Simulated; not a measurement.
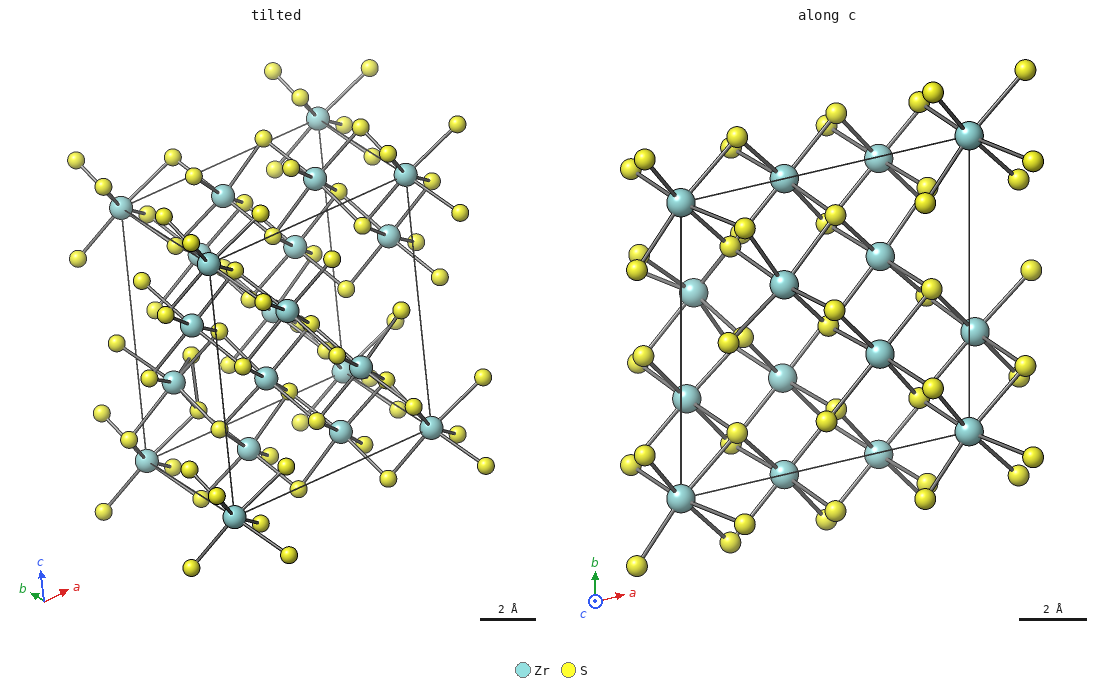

This ball-and-stick model is shown slightly off an axis and along the c axis. The edges of the simulation cell are marked. A few atoms beyond the faces are included.

Give a description of the structure.

The formula is Zr$_{9}$S$_{19}$. Counting shared atoms by their share gives 9 Zr, 19 S, or 28 atoms. The contacts within bonding distance build Zr9S19 layers parallel to (111).

The model was built from a structure listed in the Materials Project, repeated into a supercell with a point defect put in. The atoms were relaxed in a fixed cell with the program, DFT PBE, scalar-relativistic, plane waves, PAW.

Run time: the PBE relaxation behind this took 4.5 min (wall time) on 4 threads of Intel Xeon Platinum 8488C (Sapphire Rapids). Shared host; development build.
